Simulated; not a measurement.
Single-point calculation of MgGa₂₃As₂₄ (part 1 of 2)

- system: MgGa₂₃As₂₄ (defect cell, 48 atoms in the cell)
- method: DFT PBE, scalar-relativistic, plane waves, PAW, spin-polarised

The structure derives from a Materials Project entry.

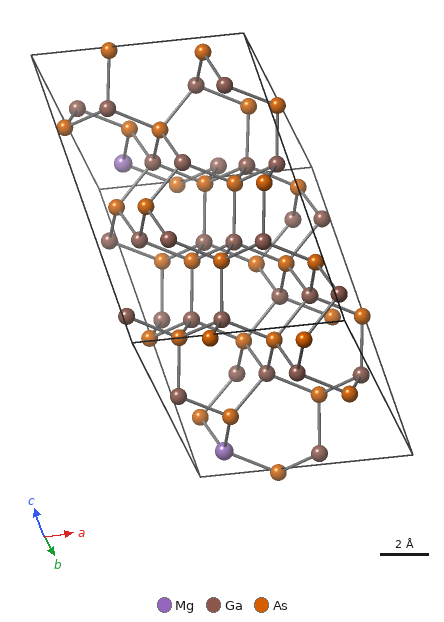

The structure (ball-and-stick view of the cell of the calculation, seen at an oblique angle). An atom can appear more than once, as a periodic image. Near neighbours in the periodic cell (some may lie outside the picture): Mg has 4 As at 2.53 to 2.54 Å; Ga has 4 As at 2.42 to 2.47 Å; As has 3 Ga at 2.42 to 2.43 Å and 1 Mg at 2.53 to 2.54 Å; As has 4 Ga at 2.43 to 2.47 Å.

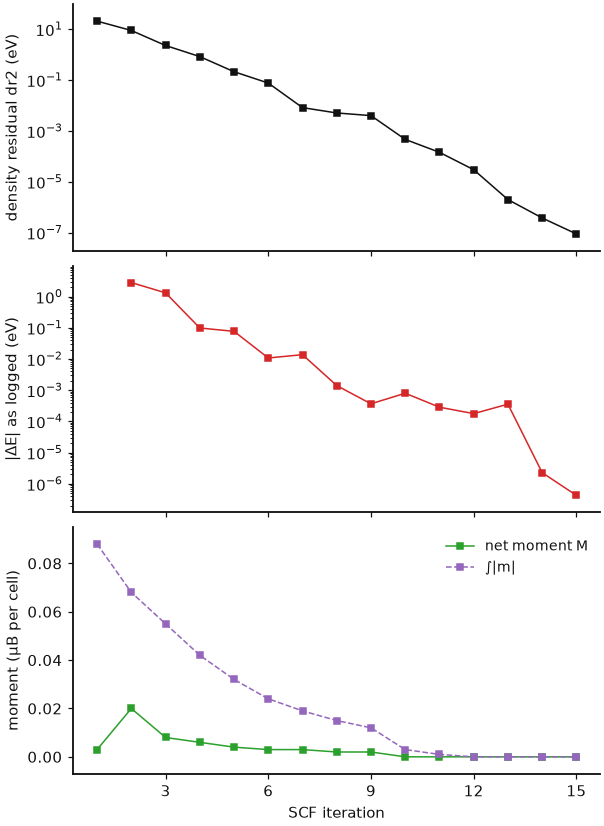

Convergence of the self-consistent field: density residual dr2, size of the energy change and magnetic moment against the SCF iteration. The residual falls at every step. The net moment stays at 0.0 μB per cell, and ∫|m| falls to zero.

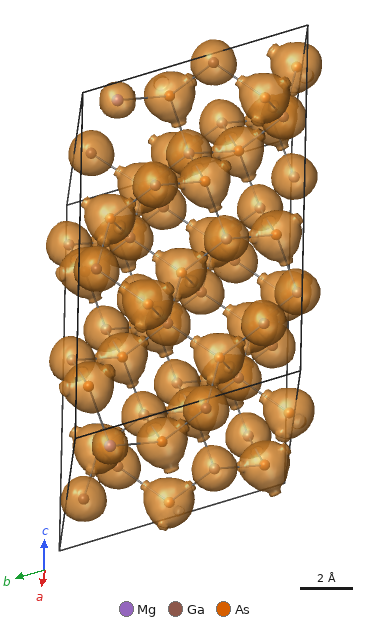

Isosurface of the valence charge density (pseudo) at 0.5 e/Å³ (orange), seen at an oblique angle. Sticks mark near contacts. The outline is the calculation cell. At this value the density breaks into separate islands; it holds about 80 % of the electrons treated as valence (semicore included). It is pinched off along the Ga–As (2.42 Å), Mg–As (2.53 Å) and Ga–As (2.46 Å) contacts. On the grid the lowest density along these lines, outside the cores, is 0.42 e/Å³ (Ga–As, 2.42 Å), 0.25 e/Å³ (Mg–As, 2.53 Å) and 0.39 e/Å³ (Ga–As, 2.46 Å). In a PAW calculation such maps are meaningful between the atoms, not at the nuclei.

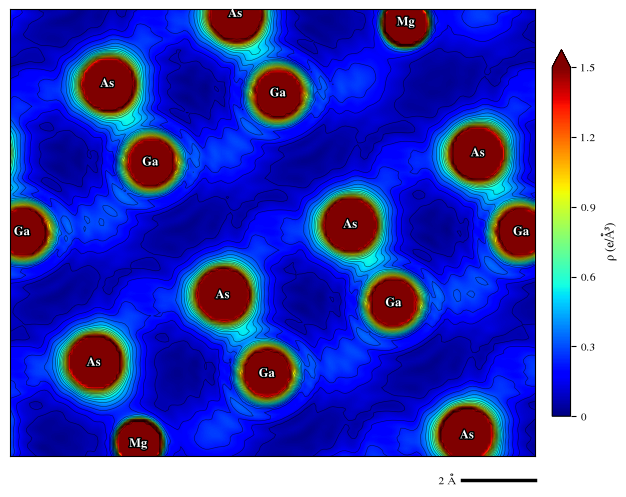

Valence pseudo-density on the (11̄0) plane of the calculation cell. Atoms in the plane: Mg, Ga and As. Mg–As (2.53 Å): ρ is about 0.37 e/Å³ halfway. Ga–As (2.46 Å): ρ is about 0.54 e/Å³ halfway, with its minimum of 0.39 e/Å³ about 1.0 Å from Ga. Away from the nuclei the density in this plane falls to 0.01 e/Å³ at its lowest.

These pictures come from the run below.

## Input
```yaml
crystal:
  lattice:
    - [5.990386, -3.458551, 6.586109]
    - [-5.990386, 3.458551, 6.586109]
    - [-5.990386, -10.375652, -6.586108]
  atoms:
    - { symbol: Mg, position: [0.1655747608, 0.8334270368, -0.000319019], spin: 0.2 }
    - { symbol: Ga, position: [0.6691603283, 0.3346800364, -3.793e-07] }
    - { symbol: Ga, position: [0.831048744, 0.9971144834, 0.8300324706] }
    - { symbol: Ga, position: [0.3336998807, 0.4991346362, 0.8346668274] }
    - { symbol: Ga, position: [0.5000254456, 0.1665517104, 0.6659177266] }
    - { symbol: Ga, position: [0.9956067597, 0.6666475212, 0.6654704638] }
    - { symbol: Ga, position: [0.1656316019, 0.3336533814, 0.5006803706] }
    - { symbol: Ga, position: [0.6649290783, 0.832888243, 0.4991711391] }
    - { symbol: Ga, position: [0.8340400142, 0.5006793636, 0.3339971998] }
    - { symbol: Ga, position: [0.3302082786, 1.0013116155, 0.3345072533] }
    - { symbol: Ga, position: [0.4989757966, 0.6645104278, 0.1652825806] }
    - { symbol: Ga, position: [1.0011160701, 0.1669467841, 0.1698115089] }
    - { symbol: Ga, position: [0.0852307387, 0.41304263, -8.17419e-05] }
    - { symbol: Ga, position: [0.5856319662, 0.9212243487, -1.06015e-05] }
    - { symbol: Ga, position: [0.7473119434, 0.583275824, 0.8311402024] }
    - { symbol: Ga, position: [0.2543973851, 0.0855693823, 0.8345374782] }
    - { symbol: Ga, position: [0.4153288314, 0.7494580653, 0.6669362078] }
    - { symbol: Ga, position: [0.9174593784, 0.2498094038, 0.666821964] }
    - { symbol: Ga, position: [0.0836072361, 0.9163017745, 0.5007607282] }
    - { symbol: Ga, position: [0.5827568198, 0.4156435329, 0.4992529453] }
    - { symbol: Ga, position: [0.7484532228, 0.0825480417, 0.3329949608] }
    - { symbol: Ga, position: [0.2505759753, 0.5829850245, 0.3330847747] }
    - { symbol: Ga, position: [0.41989899, 0.2510890871, 0.1655107533] }
    - { symbol: Ga, position: [0.9163412336, 0.7524133153, 0.1688147068] }
    - { symbol: As, position: [0.3589405951, 0.0251077513, 4.27401e-05], spin: 0.2 }
    - { symbol: As, position: [0.8557110234, 0.5222464962, -2.17236e-05] }
    - { symbol: As, position: [0.020197051, 0.183998469, 0.8323171455] }
    - { symbol: As, position: [0.5186335755, 0.6876601346, 0.8343493206] }
    - { symbol: As, position: [0.6865827264, 0.3520937073, 0.6657979315] }
    - { symbol: As, position: [0.1858099469, 0.8535199329, 0.6676180458] }
    - { symbol: As, position: [0.3531176893, 0.5196866692, 0.5000544641] }
    - { symbol: As, position: [0.8530910198, 0.0195709451, 0.4998451583] }
    - { symbol: As, position: [0.0207921869, 0.6863697664, 0.3341095508] }
    - { symbol: As, position: [0.5183593271, 0.1860636019, 0.3324638224] }
    - { symbol: As, position: [0.6843206293, 0.8532710325, 0.1656081981] }
    - { symbol: As, position: [0.1878795241, 0.3516733982, 0.1675706161] }
    - { symbol: As, position: [0.2719768137, 0.5949722239, -1.67481e-05], spin: 0.2 }
    - { symbol: As, position: [0.7750512941, 0.1048081539, 1.1817e-06] }
    - { symbol: As, position: [0.9285275256, 0.7671927849, 0.8278029863], spin: 0.2 }
    - { symbol: As, position: [0.4398920501, 0.2707059688, 0.8322993414] }
    - { symbol: As, position: [0.6003449612, 0.9364977825, 0.6651203824] }
    - { symbol: As, position: [0.1034423702, 0.4383865803, 0.6675485101] }
    - { symbol: As, position: [0.2698819209, 0.1047913106, 0.5019005351] }
    - { symbol: As, position: [0.7679405501, 0.6028460136, 0.4980177408] }
    - { symbol: As, position: [0.9351612641, 0.2714076667, 0.3347089483] }
    - { symbol: As, position: [0.4357920413, 0.7708436884, 0.3323261698] }
    - { symbol: As, position: [0.6074871487, 0.4384002082, 0.1676461262] }
    - { symbol: As, position: [0.1009830958, 0.9393589806, 0.171960307], spin: 0.2 }
magnetization:
  spin_polarized: true
basis:
  ecutwfc: 420
  fft_grid_basis: typed
kpoints:
  mp_grid: { grid: [2, 2, 2] }
hamiltonian:
  xc: pbe
  pseudopotentials: { kind: paw }
scf:
  occupations: { method: gaussian, width: 0.05 }
output:
  forces: true
  stress: false
  eigenvalues: true
  bader: true
  write_density: true
  volumetric_format: npy
  populations: true
```

Launch command:
```bash
dft run input.yaml --threads 8 --pin off --max-ram 16384MiB --backend cpu --events-out ev --progress --plain --runs-dir out
```

## What the program printed
```
Engine: dft, x86_64-unknown-linux-gnu
Pseudopotentials: kind: paw
Pseudopotential: Mg, paw, valence charge 10, recommended cutoff 420 eV (normal), Mg.paw
Pseudopotential: Ga, paw, valence charge 13, recommended cutoff 420 eV (normal), Ga.paw
Pseudopotential: As, paw, valence charge 15, recommended cutoff 420 eV (normal), As.paw
Functional definition: PBE
  parameter kappa = 0.804
  parameter beta = 0.06672455060314922
  exchange = pbe_x(kappa = kappa, mu = beta*pi^2/3)
  correlation = pbe_c(beta = beta)
Crystal: 48 atoms, lattice volume = 1091.611 Å³
Basis set: ecut = 420 eV, 21217 PW (Γ), exchange–correlation on 128×128×192 points (8 copies of the dense FFT grid, shifted against one another)
Bands: 402, of which v1, the nominal top of the filled ones, is band 335 counted from 1 (334 counted from 0)
Symmetry: 1 space group operations
Space group: P1 (ITA 1), of the structure as read, at distance tolerance 1.0e-4 Å
Magnetic group: BNS 1.1 (UNI 1), of the structure as read, at distance tolerance 1.0e-4 Å
k-points: 8
Non-local potential: Mg, projectors of the file, l = 0: 3, l = 1: 2, l = 2: 1
Non-local potential: Ga, projectors of the file, l = 0: 2, l = 1: 2, l = 2: 3, l = 3: 1
Non-local potential: As, projectors of the file, l = 0: 2, l = 1: 2, l = 2: 3, l = 3: 1
PAW form: soft (Blöchl's): semilocal exchange-correlation on the pseudo side does not see the compensation charge
PAW one-centre angular grid: Mg, 110 points (default); XC on 64 Gauss nodes
PAW one-centre angular grid: Ga, 590 points (default); XC on 64 Gauss nodes
PAW one-centre angular grid: As, 590 points (default); XC on 64 Gauss nodes
Initial density: superposition of atomic densities (chi_scale 0.1, normalization cell, long waves kept (reshape's long-wave potential 0.18 eV rms))
Starting moments: Σ|m| = 1 μB on 5 of 48 sites
Initial wavefunctions: pseudopotential atomic-orbital guess
Functional: x = pbe(κ = 0.804, μ = 0.2195149727645171), c = pbe(β = 0.06672455060314922)
SCF iter   1: F=—  HF=-205500.385321 eV  |F-HF|=—  |Δ(HF+E_count)|=         —  Δρ=1.95e-2 (↑1.85e-2 ↓1.95e-2)  dr2=2.09e1  dr2_m=2.84e-1  M=0.003 μB ∫|m|=0.088 μB  β_m=0.30  ethr=3.10e-3  ⟨swp⟩=6.0  Hψ=22539  notcnv=0  defer=12
preconditioner: auto → Resta (q_TF=auto, 2.514 Å⁻¹)  ε∞=3.8  [insulator: Δε(μ)=0.087 eV  Ē_g=13.863 eV  σ=0.050 eV  W_gap=0.78  n_scr=300 (ndim 8)  ℏωp=23.1 eV  f_vac=0.014  D(μ)=2.57/eV (n_scr^D=2)  ε∞_Penn≈3.8]
spin=Collinear: Resta preconditioning applied to the charge; magnetization (m = ρ↑ − ρ↓) channel mixes plain (no charge-response kernel on spin).
SCF iter   2: F=—  HF=-205497.563918 eV  |F-HF|=—  |Δ(HF+E_count)|=    2.82e0  Δρ=1.43e-2 (↑1.37e-2 ↓1.43e-2)  dr2=8.96e0  dr2_m=1.40e-1  M=0.020 μB ∫|m|=0.068 μB  β_m=0.30  ethr=3.10e-3  ⟨swp⟩=2.0  Hψ=7536  notcnv=0  defer=948
preconditioner: auto → Kerker (q_TF=auto, 2.514 Å⁻¹)  [metal: Δε(μ)=0.007 eV  Ē_g=14.118 eV  σ=0.050 eV  W_gap=0.07  n_scr=300 (ndim 8)  ℏωp=23.1 eV  f_vac=0.020  D(μ)=5.57/eV (n_scr^D=14)]
spin=Collinear: Kerker preconditioning applied to the charge; magnetization (m = ρ↑ − ρ↓) channel mixes plain (no charge-response kernel on spin).
SCF iter   3: F=—  HF=-205496.248753 eV  |F-HF|=—  |Δ(HF+E_count)|=    1.32e0  Δρ=5.84e-3 (↑5.84e-3 ↓5.83e-3)  dr2=2.30e0  dr2_m=6.91e-2  M=0.008 μB ∫|m|=0.055 μB  β_m=0.30  ethr=1.34e-3  ⟨swp⟩=3.8  Hψ=7269  notcnv=0  defer=948
SCF iter   4: F=—  HF=-205496.149922 eV  |F-HF|=—  |Δ(HF+E_count)|=   9.88e-2  Δρ=2.93e-3 (↑2.80e-3 ↓2.93e-3)  dr2=8.42e-1  dr2_m=3.42e-2  M=0.006 μB ∫|m|=0.042 μB  β_m=0.30  ethr=3.44e-4  ⟨swp⟩=2.0  Hψ=11114  notcnv=0  defer=948
SCF iter   5: F=—  HF=-205496.072818 eV  |F-HF|=—  |Δ(HF+E_count)|=   7.71e-2  Δρ=1.86e-3 (↑1.85e-3 ↓1.86e-3)  dr2=2.14e-1  dr2_m=1.70e-2  M=0.004 μB ∫|m|=0.032 μB  β_m=0.30  ethr=1.26e-4  ⟨swp⟩=2.0  Hψ=6387  notcnv=0  defer=948
SCF iter   6: F=—  HF=-205496.062002 eV  |F-HF|=—  |Δ(HF+E_count)|=   1.08e-2  Δρ=1.39e-3 (↑1.39e-3 ↓1.38e-3)  dr2=7.67e-2  dr2_m=8.44e-3  M=0.003 μB ∫|m|=0.024 μB  β_m=0.30  ethr=3.21e-5  ⟨swp⟩=2.0  Hψ=9302  notcnv=0  defer=948
SCF iter   7: F=—  HF=-205496.075770 eV  |F-HF|=—  |Δ(HF+E_count)|=   1.38e-2  Δρ=7.33e-4 (↑7.09e-4 ↓7.33e-4)  dr2=8.28e-3  dr2_m=4.19e-3  M=0.003 μB ∫|m|=0.019 μB  β_m=0.30  ethr=1.15e-5  ⟨swp⟩=2.0  Hψ=10968  notcnv=0  defer=948
SCF iter   8: F=—  HF=-205496.074358 eV  |F-HF|=—  |Δ(HF+E_count)|=   1.41e-3  Δρ=5.68e-4 (↑4.95e-4 ↓5.68e-4)  dr2=5.11e-3  dr2_m=2.08e-3  M=0.002 μB ∫|m|=0.015 μB  β_m=0.30  ethr=1.24e-6  ⟨swp⟩=2.0  Hψ=10027  notcnv=0  defer=948
Mixer restart at iter 8: flushing history
spin-set hold released at iteration 8 (site moments contracting): the magnetisation degrees of freedom join the quasi-Newton model from the next iteration; the mixer history was flushed
SCF iter   9: F=—  HF=-205496.073991 eV  |F-HF|=—  |Δ(HF+E_count)|=   3.67e-4  Δρ=4.31e-4 (↑3.48e-4 ↓4.31e-4)  dr2=4.02e-3  dr2_m=1.04e-3  M=0.002 μB ∫|m|=0.012 μB  β_m=0.61  ethr=7.64e-7  ⟨swp⟩=2.0  Hψ=7603  notcnv=0  defer=948
preconditioner: auto → Resta (q_TF=auto, 2.514 Å⁻¹)  ε∞=3.6  [insulator: Δε(μ)=0.092 eV  Ē_g=14.357 eV  σ=0.050 eV  W_gap=0.81  n_scr=300 (ndim 8)  ℏωp=23.1 eV  f_vac=0.075  D(μ)=2.64/eV (n_scr^D=2)  ε∞_Penn≈3.6]
spin=Collinear: Resta preconditioning applied to the charge; magnetization (m = ρ↑ − ρ↓) channel mixes plain (no charge-response kernel on spin).
SCF iter  10: F=—  HF=-205496.074793 eV  |F-HF|=—  |Δ(HF+E_count)|=   8.02e-4  Δρ=8.77e-5 (↑8.60e-5 ↓8.77e-5)  dr2=4.67e-4  dr2_m=9.07e-6  M=0.000 μB ∫|m|=0.003 μB  β_m=0.62  ethr=6.00e-7  ⟨swp⟩=2.0  Hψ=10838  notcnv=0  defer=948
SCF iter  11: F=—  HF=-205496.075079 eV  |F-HF|=—  |Δ(HF+E_count)|=   2.86e-4  Δρ=4.17e-5 (↑4.17e-5 ↓4.07e-5)  dr2=1.45e-4  dr2_m=9.21e-7  M=0.000 μB ∫|m|=0.001 μB  β_m=0.81  ethr=6.98e-8  ⟨swp⟩=2.0  Hψ=9172  notcnv=0  defer=948
SCF iter  12: F=—  HF=-205496.075257 eV  |F-HF|=—  |Δ(HF+E_count)|=   1.78e-4  Δρ=2.22e-5 (↑2.22e-5 ↓2.18e-5)  dr2=3.00e-5  dr2_m=8.78e-8  M=-0.000 μB ∫|m|=0.000 μB  β_m=0.71  ethr=2.16e-8  ⟨swp⟩=2.0  Hψ=9796  notcnv=0  defer=948
SCF iter  13: F=—  HF=-205496.075615 eV  |F-HF|=—  |Δ(HF+E_count)|=   3.58e-4  Δρ=5.40e-6 (↑5.33e-6 ↓5.40e-6)  dr2=2.01e-6  dr2_m=5.39e-9  M=-0.000 μB ∫|m|=0.000 μB  β_m=0.75  ethr=4.48e-9  ⟨swp⟩=2.0  Hψ=11044  notcnv=0  defer=948
SCF iter  14: F=—  HF=-205496.075617 eV  |F-HF|=—  |Δ(HF+E_count)|=   2.29e-6  Δρ=2.46e-6 (↑2.46e-6 ↓2.32e-6)  dr2=3.80e-7  dr2_m=1.39e-9  M=-0.000 μB ∫|m|=0.000 μB  β_m=0.83  ethr=3.01e-10  ⟨swp⟩=2.0  Hψ=10823  notcnv=0  defer=948
SCF iter  15: F=-205496.075618 eV  HF=-205496.075618 eV  |F-HF|=5.28e-8  |Δ(HF+E_count)|=   4.27e-7  Δρ=8.70e-7 (↑8.47e-7 ↓8.70e-7)  dr2=8.93e-8  dr2_m=9.00e-11  M=-0.000 μB ∫|m|=0.000 μB  ethr=1.49e-11  ⟨swp⟩=12.1  Hψ=33014  notcnv=0
SCF 1 converged in 15 iterations: F = -205496.075618 eV  dr2 = 8.93e-8
  greatest PAW one-centre occupation: 1.000 electrons in one spin orbital (limit 2), on the Mg atom at site 0 (counted from 0), in its partial waves of l = 0
WARN: the starting moments were not kept: the SCF closed with an absolute magnetisation of 3.4e-5 μB, where they sum to 1 μB in size (5 sites). That is at most 0.1 of that sum. Measured as dr2_m measures the in/out step, that magnetisation stands 1.5e-11 eV from none, at or under the dr2_threshold of 1.0e-7 eV: it is no larger than a step whose dr2_m would equal this threshold. The system may hold no moment; this SCF shows only that its start led to no more than that. To try another start: raise the starting moments (crystal.atoms[].spin, magnetization.per_species, magnetization.initial_magnetization, or on a non-collinear deck that types none of these the spinor_matrix: blocks that start its atoms; where the total moment is fixed, keep their sum and leave initial_magnetization as it is; typed ones take the place of any that the run laid by itself, positive ones on a crystal's lanthanoids without a Hubbard term where scf.initial_density.shell_occupations: [] is typed) or, if the notice of its spin-set hold's release reads "site moments contracting" or "site moments show no strong build", lengthen the hold (scf.mixing.spin_hold: { on: { confirm: 4 } }). Each may lead to a state that holds a moment. A second SCF, from the converged charge density, with the starting moments and any scf.initial_density.shell_occupations laid on it anew, would have followed, and was not run: the deck does not ask for one (magnetization.retry_lost_moments is false, the default). To let it run, set magnetization.retry_lost_moments: true and run the deck again, where that key's refused combinations let it; where memory then withholds it, that run's warning says so.
SCF converged after 15 iterations
Magnetization: -0.0000 μB (334.5000 up, 334.5000 down)
Absolute magnetization: 0.0000 μB (∫|ρ↑−ρ↓|, with the PAW one-centre terms)
Spin contamination: 0.0000 ħ² per cell (⟨S²⟩ above its minimum at these occupations)
Per-site moments (μB) at R_I (Å): [(-8.340688891641392e-8, 1.042363070701074), (3.606818954482135e-8, 1.012712610771423), (3.0849512841934674e-7, 0.9989730828916442), (3.323954013949807e-7, 0.9983297965163384), (8.373599243526595e-8, 1.0031810787704694), (2.8595398469336787e-7, 0.997468935374794), (6.215824342443101e-9, 1.0100977432683373), (6.081518439699512e-9, 1.00998005425737), (8.522026687762048e-8, 1.0031470619567227), (2.867750660958108e-7, 0.997616327754841), (3.3167574333522375e-7, 0.9981672579964859), (3.0802783614763665e-7, 0.9987833942267925), (3.2264710997953573e-7, 1.0015247556555682), (2.9846790276214787e-7, 1.0005482991529373), (3.04422701747364e-7, 1.0012130963191868), (3.0143207536033695e-7, 0.9997525137715896), (-6.058453976962143e-9, 1.0116251491469879), (-5.265524820157327e-9, 1.0110539649976662), (-7.803599817724622e-9, 1.0106781399678653), (-6.679600383989304e-9, 1.0104356961296532), (-7.07761104033245e-9, 1.0116156805151786), (-4.106240027556041e-9, 1.0111503442923115), (3.0112090020368095e-7, 0.9996693809346487), (3.0433355908930286e-7, 1.0011142545138851), (-1.8336031045854348e-6, 0.9996693809346487), (-2.17686659708985e-7, 1.0164523739634745), (-1.0122230516738391e-7, 1.0110539649976662), (-9.121286795707087e-8, 1.0116165130753285), (2.6536828313767834e-8, 1.0111801577363102), (-3.530498049573671e-8, 1.0106781399678653), (7.933108754415088e-9, 1.0120718358843006), (1.2360500584157218e-8, 1.0120993440096624), (2.6684890916480343e-8, 1.011342296654126), (-3.839478123374046e-8, 1.0104356961296532), (-9.065140263652597e-8, 1.0115446390372271), (-1.0483770647993072e-7, 1.0111503442923115), (-2.0674965271714648e-6, 0.9981672579964859), (-2.0200495679402797e-7, 1.0131681165933368), (-1.8101011341621396e-6, 0.997468935374794), (-1.272259188928826e-7, 1.0031810787704694), (1.0792043105345597e-8, 1.0056444167288106), (-4.0145192831107115e-8, 1.010451283267245), (4.444080143325864e-8, 1.0042863176481884), (4.4746916406517955e-8, 1.0042026219620872), (7.343562745367515e-9, 1.0056241792730525), (-4.3317376590599146e-8, 1.0105979718209461), (-1.3076715243582467e-7, 1.0031470619567227), (-1.8147820365003869e-6, 0.997616327754841)]
Free energy (F): -205496.075618 eV
Harris-Foulkes:  -205496.075618 eV  (|F-HF|=5.28e-8)
Internal energy: -205496.072181 eV  (E = F + TS)
E sigma→0 (E₀):  -205496.073899 eV
Entropy (-TS):   -0.003437 eV (-0.072 meV/atom)
Fermi energy:    7.822831 eV
```

The run behind this (48 atoms in its input) took 2.2 min of wall time on 8 threads of Intel Xeon 6975P-C (Granite Rapids), with a peak memory of 13 GiB. The host was shared with other jobs. The program was a development build.
